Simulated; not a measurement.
**Ta: single-point calculation**

- system: Ta (Fm-3m, 1 atom in the cell)
- method: DFT PBEsol, scalar-relativistic, plane waves, PAW, no spin polarisation

The structure derives from an entry of the Crystallography Open Database. Figures and captions count atoms from 1; the log counts them from 0 in places.

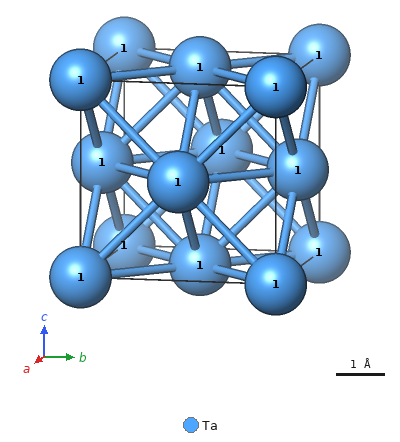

Figure 1. The structure (ball-and-stick view of the cell 4 times as large as that of the calculation, set on its symmetry axes, seen slightly off an axis; atoms are numbered from 1 in the order of the input). An atom can appear more than once, as a periodic image. Near neighbours in the periodic cell (some may lie outside the picture): Ta has 12 Ta at 2.98 Å.

Summary:

- outcome: converged
- space group (tolerance 0.01 Å): Fm-3m (225)
- electrons treated: 13
- free energy: −9806.2286 eV
- Fermi energy: 17.965 eV
- gap on the k-point mesh: none (metallic)
- pressure: −5.95 GPa
- largest force (length of the vector): under 0.001 eV/Å
- hardware: 1 thread of Intel Xeon @ 2.70GHz, 189 GiB of memory available, shared host
- wall time: 5 s
- peak memory: 0.37 GiB

Notes:

Spin–orbit coupling is left out, which matters for Ta. The cell is under a tension of 5.9 GPa at this level, so it is not at its volume of zero pressure.

The input:
```yaml
crystal:
  lattice:
    - [0.0, 2.11, 2.11]
    - [2.11, 0.0, 2.11]
    - [2.11, 2.11, 0.0]
  atoms:
    - { symbol: Ta, position: [0.0, 0.0, 0.0] }
basis:
  ecutwfc: 420
kpoints:
  mp_grid: { grid: [22, 22, 22] }
hamiltonian:
  xc: pbesol
scf:
  occupations: { method: gaussian, width: 0.15 }
output:
  forces: true
  stress: true
  eigenvalues: true
  write_density: true
  write_potential: true
  elf: true
  volumetric_format: npy
```

Launch command:
```bash
dft run input.yaml --threads 1 --pin off --max-ram 2560MiB --backend cpu --events-out ev --progress --plain --runs-dir out
```

What the program printed:
```
Engine: dft, x86_64-unknown-linux-gnu
Pseudopotentials: kind: paw
Pseudopotential: Ta, paw, valence charge 13, recommended cutoff 420 eV (normal), Ta.paw
Functional definition: PBEsol
  exchange = pbesol_x
  correlation = pbesol_c
Crystal: 1 atoms, lattice volume = 18.788 Å³
Basis set: ecut = 420 eV, 339 PW (Γ), exchange–correlation on 40×40×40 points (8 copies of the dense FFT grid, shifted against one another)
Bands: 11, of which v1, the nominal top of the filled ones, is band 7 counted from 1 (6 counted from 0)
Symmetry: 48 space group operations
Space group: Fm-3m (ITA 225), of the structure as read, at distance tolerance 2.7e-5 Å
k-points: 328 of 10648
Non-local potential: Ta, projectors of the file, l = 0: 3, l = 1: 2, l = 2: 2, l = 3: 1
PAW form: soft (Blöchl's): semilocal exchange-correlation on the pseudo side does not see the compensation charge
PAW frozen core: Ta, regenerated for the run's functional, and the local potential with it (the file was generated under x = pbe(κ = 0.804, μ = 0.2195149727645171), c = pbe(β = 0.06672455060314922))
PAW one-centre angular grid: Ta, 590 points (default); XC on 64 Gauss nodes
Initial density: superposition of atomic densities (neutral atoms: chi_scale 0, normalization atom), corrected by the library's trained network
Initial wavefunctions: pseudopotential atomic-orbital guess
Functional: x = pbesol(κ = 0.804, μ = 0.12345679012345678), c = pbesol(β = 0.046)
SCF iter   1: F=—  HF=-9806.228631 eV  |F-HF|=—  |Δ(HF+E_count)|=         —  Δρ=2.63e-3  dr2=5.04e-4  ethr=1.77e-3  ⟨swp⟩=5.1  Hψ=19967  notcnv=0
preconditioner: auto → none  [metal: Δε(μ)=0.009 eV  Ē_g=7.823 eV  σ=0.150 eV  W_gap=0.03  n_scr=0 (ndim 8)  ℏωp=19.2 eV  f_vac=0.000  D(μ)=1.26/eV (n_scr^D=14)]
SCF iter   2: F=—  HF=-9806.228545 eV  |F-HF|=—  |Δ(HF+E_count)|=   8.63e-5  Δρ=1.35e-3  dr2=9.88e-5  ethr=3.88e-6  ⟨swp⟩=2.2  Hψ=7951  notcnv=0
SCF iter   3: F=—  HF=-9806.228602 eV  |F-HF|=—  |Δ(HF+E_count)|=   5.65e-5  Δρ=1.87e-4  dr2=1.82e-6  ethr=7.60e-7  ⟨swp⟩=1.1  Hψ=3627  notcnv=0
iter 4 did not close the SCF: its close was put off for the readings that it lacked (scf_convergence_deferred on its scf_iter line)
SCF iter   4: F=-9806.228603 eV  HF=-9806.228603 eV  |F-HF|=3.09e-11  |Δ(HF+E_count)|=   1.41e-6  Δρ=4.08e-5  dr2=8.54e-8  ethr=1.40e-8  ⟨swp⟩=2.6  Hψ=5536  notcnv=0
iter 5 did not close the SCF: its close was put off for the readings that it lacked (scf_convergence_deferred on its scf_iter line)
SCF iter   5: F=-9806.228603 eV  HF=-9806.228603 eV  |F-HF|=1.20e-9  |Δ(HF+E_count)|=   5.91e-9  Δρ=5.66e-6  dr2=2.81e-9  ethr=6.57e-10  ⟨swp⟩=2.1  Hψ=5487  notcnv=0
SCF iter   6: F=-9806.228603 eV  HF=-9806.228603 eV  |F-HF|=1.16e-10  |Δ(HF+E_count)|=  8.86e-10  Δρ=1.69e-6  dr2=2.07e-10  ethr=2.16e-11  ⟨swp⟩=5.6  Hψ=16574  notcnv=0
SCF 1 converged in 6 iterations: F = -9806.228603 eV  dr2 = 2.07e-10
  greatest PAW one-centre occupation: 1.000 electrons in one spin orbital (limit 2), on the Ta atom at site 0 (counted from 0), in its partial waves of l = 0
```

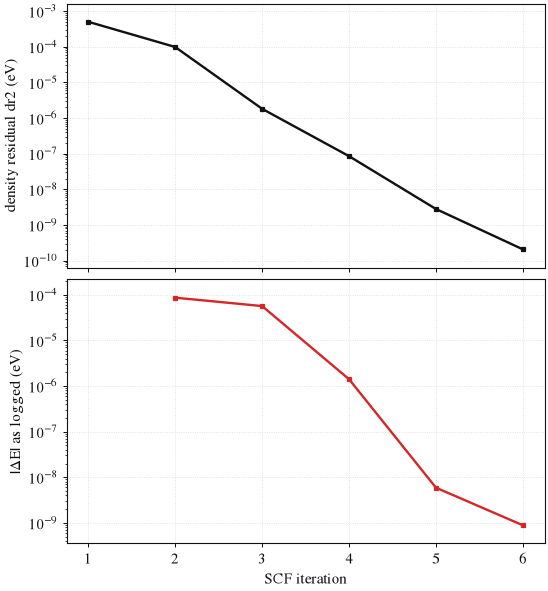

Figure 2. Convergence of the self-consistent field: density residual dr2 and size of the energy change against the SCF iteration. The residual falls at every step.

```
SCF converged after 6 iterations
Free energy (F): -9806.228603 eV
Harris-Foulkes:  -9806.228603 eV  (|F-HF|=1.16e-10)
Internal energy: -9806.214432 eV  (E = F + TS)
E sigma→0 (E₀):  -9806.221518 eV
Entropy (-TS):   -0.014171 eV (-14.171 meV/atom)
Fermi energy:    17.965249 eV
--- Per-component energies (eV) ---
  E_band       = -116.991359
  E_kinetic    = 364.633269
  E_local      = -573.935776  (includes V_loc(G=0)·N_el)
  E_nonlocal   = 16.826525
  E_hartree    = 196.575012
  E_xc         = -216.378558
  E_vxc        = -203.009846  (∫ρ·V_xc dr)
  E_paw        = -8272.176476  (= ΣΔE_a)
  E_vpaw       = -114.655629  (= ΣTr[D̂ρ^β])
  E_aug_tail   = 0.000158  (compensation charges beyond the density's cutoff)
  E_ewald      = -1321.972233
  E_core_change = 0.213646  (= ΣΔE_core)
  E_smearing   = -0.014171  (= −TS)
  E_closure    = 0.000000  (closes the sum)
  Σ components = -9806.228603   (vs F -9806.228603, Δ=0.00e0)
--- Forces (eV/Å), atoms counted from 1 ---
  atom   1  Ta    -0.00000000    -0.00000000     0.00000000
  max |Σ_I F_I| component: 8.22e-32 eV/Å
--- Stress (GPa, compression-positive) ---
       -5.948600       0.000000       0.000000
        0.000000      -5.948600       0.000000
        0.000000      -0.000000      -5.948600
  P = ⅓ Tr σ = -5.9486 GPa (-59.486 kbar)
--- Band table (eV; the first three rows and the last of 328) ---
  k-point 0: bands = ["-49.5775", "-15.5763", "-15.5763", "-15.5763", "9.8442", "18.3995", "18.3995", "18.3995", "21.3874", "21.3874", "30.1458"]
  k-point 1: bands = ["-49.5758", "-15.5984", "-15.5791", "-15.5791", "9.9273", "18.3261", "18.4399", "18.4399", "21.3468", "21.3468", "30.3200"]
  k-point 2: bands = ["-49.5706", "-15.6628", "-15.5873", "-15.5873", "10.1713", "18.1263", "18.5510", "18.5510", "21.2446", "21.2446", "30.8067"]
  k-point 327: bands = ["-49.4597", "-16.2875", "-16.2037", "-15.9595", "15.1500", "16.4491", "17.1916", "20.0019", "24.4476", "27.6868", "27.9402"]
```

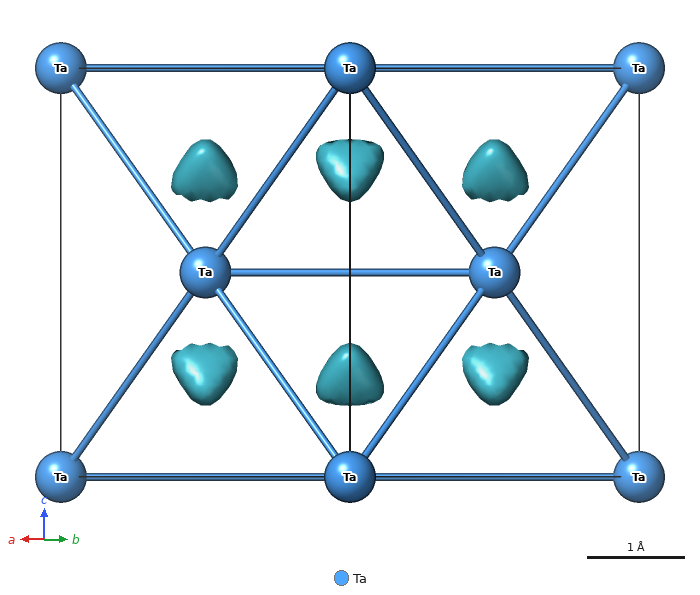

Figure 3. Isosurface of the electron localisation function at 0.6 (cyan), seen along [110]. Only the valence region is drawn (cores and ρ < 0.01 e/Å³ removed). Sticks mark near contacts. The outline is the cell set on symmetry axes. Values along some short contacts: Ta–Ta (2.98 Å): the ELF is about 0.30 at the midpoint (no localised pair between them). The fields are those of the smooth PAW valence density.

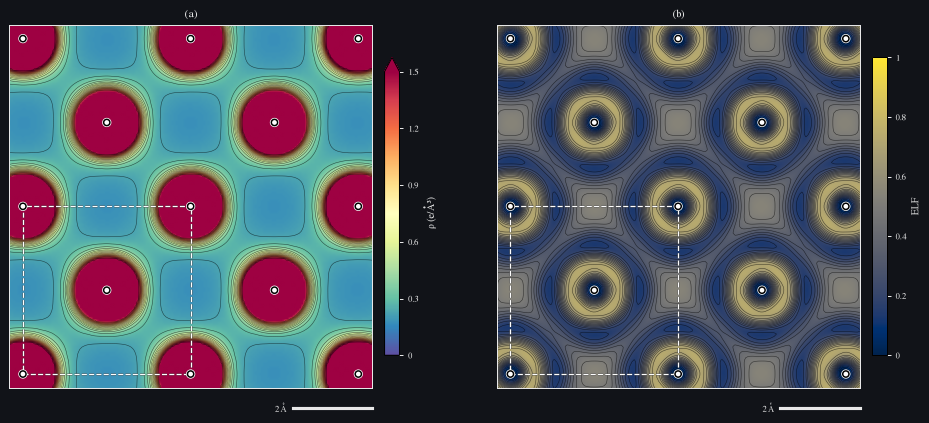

Figure 4. (a) valence electron density; (b) electron localisation function on the (010) plane of the conventional cell. Circles mark the nuclei in the plane (Ta). Atoms in the plane: Ta. Ta–Ta (2.98 Å): the density is about 0.27 e/Å³ at the midpoint; the ELF is about 0.30 at the midpoint (no localised pair between them). Away from the nuclei the density in this plane falls to 0.17 e/Å³ at its lowest. The strong features right at Ta lie inside the PAW spheres (semicore, d or f shells) and say nothing about bonding.
